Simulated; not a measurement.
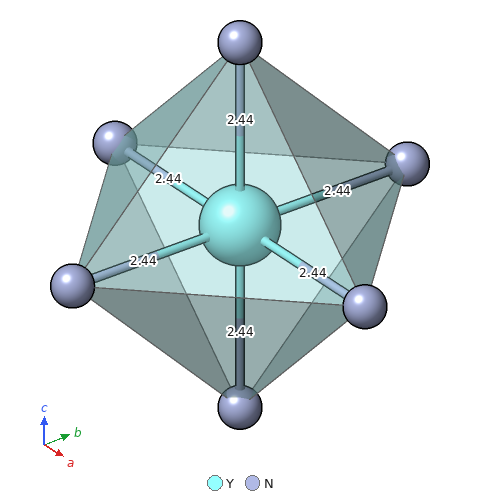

Coordination of Y in YN (Fm-3m); bond lengths in Å. Continuous shape measures are computed against ideal polyhedra (0 is ideal; above about 3 the distortion is strong). Source: coordinates from a relaxation with DFT, HSE06, plane waves, PAW.

Q: What geometry does the central atom have?

A: YN6: an essentially ideal octahedron (coordination number 6, S = 0.00; next best trigonal prism, S = 16.7).

Q: Does the central atom sit at the centroid of its ligands?

A: Yes, to within 0.01 Å; the site symmetry is m-3m.

Timing: the HSE06 relaxation behind this (2 atoms in its input) took 45 s of wall time on one NVIDIA H100 GPU, with 2 threads of AMD EPYC 7R13 (Zen 3). The host was shared, and the program was a development build.
